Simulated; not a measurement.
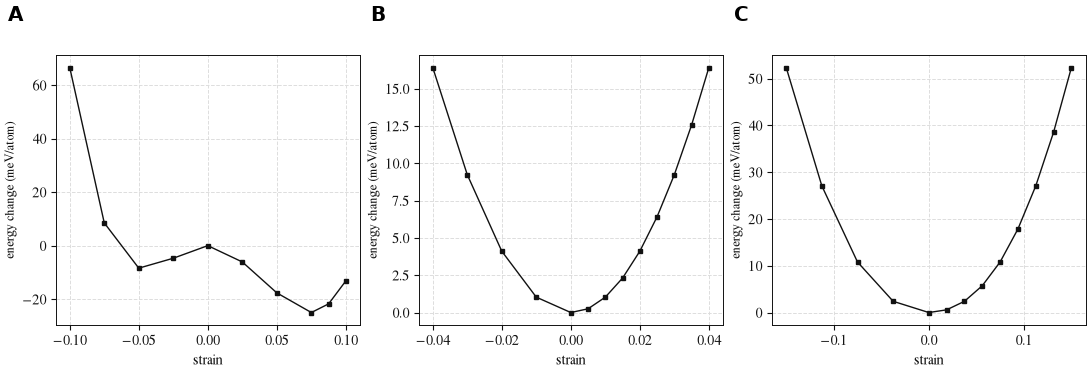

Each panel shows the energy change against strain for one of these solids: Ag, Im-3m (No. 229), 18.2 Å³/atom, strain pattern [0, 0, 0, 1, 0, 0]; Mo, P6/mmm (No. 191), 16.6 Å³/atom, strain pattern [1, -1, 0, 0, 0, 0]; WC, P-6m2 (No. 187), 10.3 Å³/atom, strain pattern [0, 0, 0, 1, 0, 0].

How it was computed, with an electronic-structure code: homogeneous strain of a crystal along one Voigt pattern with engineering shear, fractional coordinates fixed, by plane-wave density functional theory with PAW datasets, free energies less that of the undisturbed cell, pressure positive in compression; scalar-relativistic. Level: PBEsol, no spin polarisation.

### Which panel belongs to which solid?

A is Mo (energy change from −24.98 meV/atom to 66.52 meV/atom); B is WC (energy change from 0.00 meV/atom to 16.42 meV/atom); C is Ag (energy change from 0.00 meV/atom to 52.36 meV/atom).

For Ag, limits of the calculation: reference crystal is not relaxed.

For Mo, limits of the calculation: reference crystal is not relaxed.

For WC, limits of the calculation: reference crystal is not relaxed.

Timing: 28 of the runs behind this (PBEsol single point) took 1.4 to 24 s of wall time each (median 15 s), on one thread of various AMD EPYC, Arm Neoverse and Intel Xeon processors. The hosts were shared with other jobs. The program was a development build.
